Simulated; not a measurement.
ZnO: single-point calculation (part 2 of 2)

The same run, continued: ZnO (32 atoms in the cell); DFT PBE, scalar-relativistic, plane waves, PAW, no spin polarisation; cutoff 420 eV, 3×3×2 k-mesh, Gaussian smearing of 0.02 eV. The structure derives from a Materials Project entry. It belongs to a series of runs on one base structure; here: the perfect crystal in a cell of 32 atoms.

Log, continued:
```
  k-point 1: bands = ["-10.9340", "-10.7774", "-10.6335", "-10.5510", "-10.5275", "-10.4520", "-10.4520", "-10.3884", "-10.3884", "-10.3875", "-10.3805", "-10.3053", "-10.3053", "-10.2792", "-10.2519", "-10.2519", "0.8245", "0.8960", "0.9234", "0.9344", "0.9640", "0.9640", "0.9814", "1.0216", "1.0338", "1.0338", "1.0580", "1.0580", "1.1904", "1.2338", "1.2465", "1.2771", "1.2771", "1.2905", "1.2944", "1.3202", "1.3563", "1.3734", "1.3750", "1.4210",
      "1.4210", "1.4481", "1.4481", "1.4495", "1.4594", "1.4820", "1.5143", "1.5525", "1.5708", "1.5708", "1.5805", "1.6005", "1.6297", "1.6297", "1.7154", "1.7154", "1.7197", "1.7284", "1.7284", "1.7909", "1.8478", "1.8478", "1.8941", "1.8941", "2.1848", "2.2015", "2.2187", "2.2187", "2.2474", "2.2990", "2.3111", "2.3135", "2.3161", "2.3248", "2.3248", "2.3329", "2.3329", "2.3505", "2.3759", "2.3759",
      "2.3894", "2.4067", "2.4086", "2.4356", "2.4529", "2.4662", "2.4864", "2.4864", "2.4953", "2.5054", "2.5054", "2.5875", "2.5972", "2.5972", "2.6781", "2.6781", "2.9302", "2.9313", "2.9313", "3.0835", "3.1257", "3.1257", "3.3781", "3.3781", "3.5257", "3.5300", "3.5300", "3.7172", "3.8422", "3.9308", "4.0133", "4.0133", "4.3826", "4.3826", "4.4565", "4.4808", "4.4808", "4.8310", "4.9026", "4.9909",
      "4.9909", "4.9960", "5.0933", "5.2112", "5.2112", "5.3343", "5.4586", "5.4586", "5.4986", "5.5131", "5.6255", "5.6255", "5.6635", "5.6649", "5.6649", "5.7345", "5.7842", "5.9129", "5.9413", "6.0285", "6.0909", "6.2572", "6.4120", "6.4960", "9.0784", "10.1141", "10.9234", "11.3998", "11.5140", "12.4101", "12.4101", "12.5239", "12.5769", "12.5769", "12.6225", "13.3226", "13.3226", "13.7587", "14.1178", "14.1178",
      "14.7424", "14.7424", "14.8152", "14.9265", "15.0520", "15.0520", "15.1328", "15.1328", "15.2329", "15.2329", "15.3128", "15.4332", "15.5607", "15.8066", "16.6592", "16.6592"]
  k-point 2: bands = ["-10.7152", "-10.7152", "-10.7152", "-10.5935", "-10.5935", "-10.5935", "-10.4223", "-10.4223", "-10.4223", "-10.3023", "-10.3023", "-10.3023", "-10.3001", "-10.3001", "-10.2937", "-10.2937", "0.8967", "0.8967", "0.8967", "0.9640", "0.9640", "0.9640", "0.9913", "0.9913", "0.9913", "1.1511", "1.1689", "1.1689", "1.1689", "1.2348", "1.2348", "1.2768", "1.3666", "1.3666", "1.3666", "1.3672", "1.3672", "1.3672", "1.3869", "1.3869",
      "1.3869", "1.4174", "1.4174", "1.4174", "1.4699", "1.4699", "1.5168", "1.5168", "1.5168", "1.5232", "1.5646", "1.5646", "1.5646", "1.6608", "1.6608", "1.6608", "1.7175", "1.7175", "1.7175", "1.8186", "1.9048", "1.9048", "2.0285", "2.0285", "2.1609", "2.1609", "2.1609", "2.1894", "2.2272", "2.2669", "2.2798", "2.2798", "2.2798", "2.2933", "2.2985", "2.2985", "2.2985", "2.3371", "2.3371", "2.3371",
      "2.4031", "2.4031", "2.4031", "2.4468", "2.4468", "2.4468", "2.4523", "2.4523", "2.4568", "2.4568", "2.4568", "2.5775", "2.5775", "2.5775", "2.6867", "2.6867", "3.0757", "3.0757", "3.0757", "3.0979", "3.0979", "3.1882", "3.2120", "3.2120", "3.7695", "3.7864", "3.7864", "3.7864", "4.2304", "4.2304", "4.2304", "4.3427", "4.3427", "4.3427", "4.4494", "4.4494", "4.4494", "4.4845", "4.9730", "4.9730",
      "4.9750", "4.9750", "4.9750", "4.9901", "5.0685", "5.0685", "5.0685", "5.2656", "5.2656", "5.2656", "5.4336", "5.4336", "5.7252", "5.7252", "5.7252", "5.8367", "5.8367", "5.8367", "6.0398", "6.0398", "6.0398", "6.1164", "6.1164", "6.1164", "10.5302", "10.5302", "10.5302", "11.1978", "11.1978", "11.1978", "12.4509", "12.4509", "12.4509", "13.6945", "13.6945", "13.6945", "14.2328", "14.2328", "14.4152", "14.4245",
      "14.4245", "14.5889", "14.7318", "14.7895", "15.0530", "15.0530", "15.0530", "15.6043", "15.6043", "15.6043", "15.6593", "15.6593", "16.0759", "16.0759", "16.0759", "16.1403"]
```

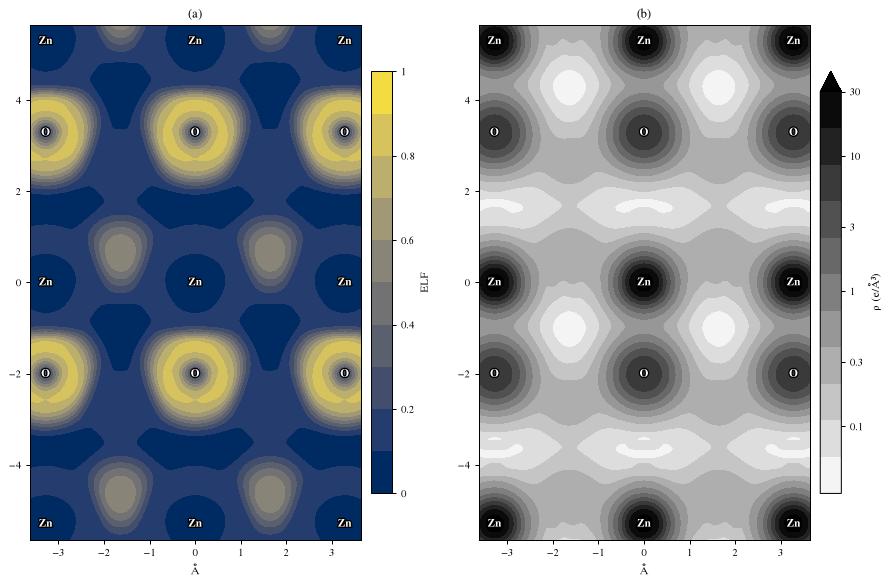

**Figure 1.** (a) ELF; (b) valence charge density (pseudo) on the (100) plane of the calculation cell. The plane passes through Zn and O nuclei. Zn–O (2.01 Å): ρ is about 0.56 e/Å³ halfway; the ELF is about 0.25 at the midpoint. Away from the nuclei the density in this plane falls to 0.03 e/Å³ at its lowest. The fields are those of the smooth PAW valence density.

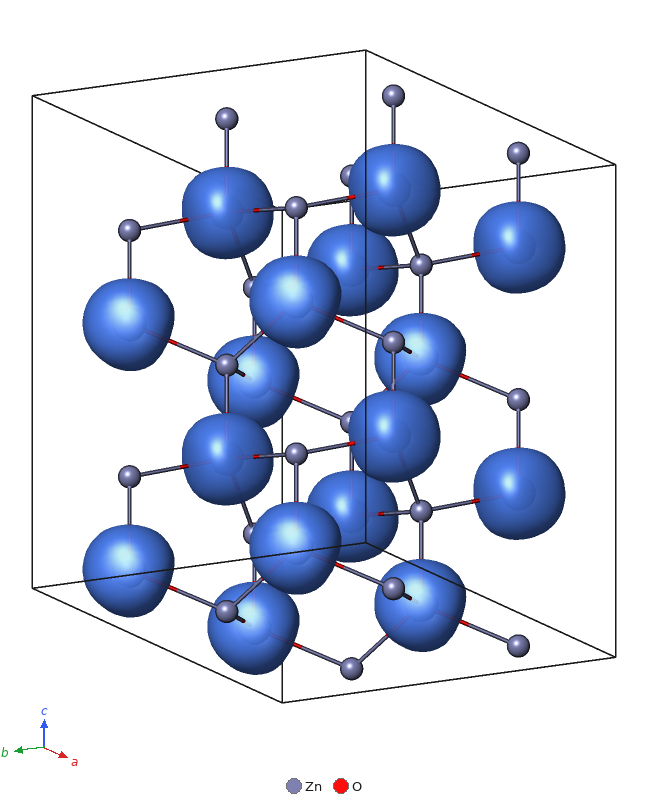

**Figure 2.** Isosurface of the electron localisation function at 0.65 (blue), seen at an oblique angle. Core shells and regions of very low density are left out. Sticks mark near contacts. The outline is the calculation cell. Values along some short contacts: Zn–O (2.00 Å): the ELF is about 0.25 at the midpoint.

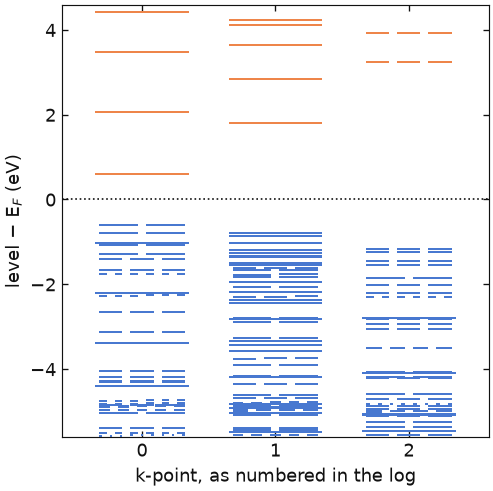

**Figure 3.** Kohn–Sham levels near the Fermi level (dotted) at the few k-points that the log prints; levels within 0.02 eV of each other stand side by side. Among these points the highest filled and lowest empty levels are 1.19 eV apart, which is the gap on the mesh.

This output came from the following input.

The input:
```yaml
crystal:
  lattice:
    - [6.558774886, -1.0e-10, 0.0]
    - [-3.2793874431, -5.680065669, 0.0]
    - [0.0, 0.0, -10.5863553027]
  atoms:
    - { symbol: Zn, position: [0.1666666667, 0.3333333333, 0.2496989007] }
    - { symbol: Zn, position: [0.1666666667, 0.3333333333, 0.7496989007] }
    - { symbol: Zn, position: [0.6666666667, 0.3333333333, 0.2496989007] }
    - { symbol: Zn, position: [0.6666666667, 0.3333333333, 0.7496989007] }
    - { symbol: Zn, position: [0.1666666667, 0.8333333333, 0.2496989007] }
    - { symbol: Zn, position: [0.1666666667, 0.8333333333, 0.7496989007] }
    - { symbol: Zn, position: [0.6666666667, 0.8333333333, 0.2496989007] }
    - { symbol: Zn, position: [0.6666666667, 0.8333333333, 0.7496989007] }
    - { symbol: Zn, position: [0.8333333333, 0.1666666667, 0.4996989007] }
    - { symbol: Zn, position: [0.8333333333, 0.1666666667, 0.9996989007] }
    - { symbol: Zn, position: [0.3333333333, 0.1666666667, 0.4996989007] }
    - { symbol: Zn, position: [0.3333333333, 0.1666666667, 0.9996989007] }
    - { symbol: Zn, position: [0.8333333333, 0.6666666667, 0.4996989007] }
    - { symbol: Zn, position: [0.8333333333, 0.6666666667, 0.9996989007] }
    - { symbol: Zn, position: [0.3333333333, 0.6666666667, 0.4996989007] }
    - { symbol: Zn, position: [0.3333333333, 0.6666666667, 0.9996989007] }
    - { symbol: O, position: [0.1666666667, 0.3333333333, 0.0601460993] }
    - { symbol: O, position: [0.1666666667, 0.3333333333, 0.5601460993] }
    - { symbol: O, position: [0.6666666667, 0.3333333333, 0.0601460993] }
    - { symbol: O, position: [0.6666666667, 0.3333333333, 0.5601460993] }
    - { symbol: O, position: [0.1666666667, 0.8333333333, 0.0601460993] }
    - { symbol: O, position: [0.1666666667, 0.8333333333, 0.5601460993] }
    - { symbol: O, position: [0.6666666667, 0.8333333333, 0.0601460993] }
    - { symbol: O, position: [0.6666666667, 0.8333333333, 0.5601460993] }
    - { symbol: O, position: [0.8333333333, 0.1666666667, 0.3101460993] }
    - { symbol: O, position: [0.8333333333, 0.1666666667, 0.8101460993] }
    - { symbol: O, position: [0.3333333333, 0.1666666667, 0.3101460993] }
    - { symbol: O, position: [0.3333333333, 0.1666666667, 0.8101460993] }
    - { symbol: O, position: [0.8333333333, 0.6666666667, 0.3101460993] }
    - { symbol: O, position: [0.8333333333, 0.6666666667, 0.8101460993] }
    - { symbol: O, position: [0.3333333333, 0.6666666667, 0.3101460993] }
    - { symbol: O, position: [0.3333333333, 0.6666666667, 0.8101460993] }
basis:
  ecutwfc: 420
  xc_grid: 2
kpoints:
  mp_grid: { grid: [3, 3, 2], shift: [0.0, 0.0, 0.5] }
hamiltonian:
  xc: pbe
scf:
  occupations: { method: gaussian, width: 0.02 }
output:
  forces: true
  stress: true
  eigenvalues: true
  write_density: true
  write_potential: true
  elf: true
  volumetric_format: npy
```

Launched with:
```bash
dft run input.yaml --threads 8 --pin off --max-ram 14336MiB --backend cpu --events-out ev --progress --plain --runs-dir out
```

Key numbers:

```json
{"quantity": "outcome", "value": "converged"}
{"quantity": "space group (tolerance 0.01 Å)", "value": "P6₃mc (186)"}
{"quantity": "electrons treated", "value": "288"}
{"quantity": "free energy", "value": "−62189.5359 eV"}
{"quantity": "Fermi energy", "value": "7.279 eV"}
{"quantity": "gap on the k-point mesh", "value": "1.19 eV"}
{"quantity": "pressure", "value": "0.03 GPa"}
{"quantity": "largest force (length of the vector)", "value": "0.002 eV/Å"}
{"quantity": "hardware", "value": "8 threads of Arm Neoverse V2, 24 GiB of memory available, shared host"}
{"quantity": "wall time", "value": "4.9 s (CPU time 36 s)"}
{"quantity": "peak memory", "value": "1.2 GiB"}
```
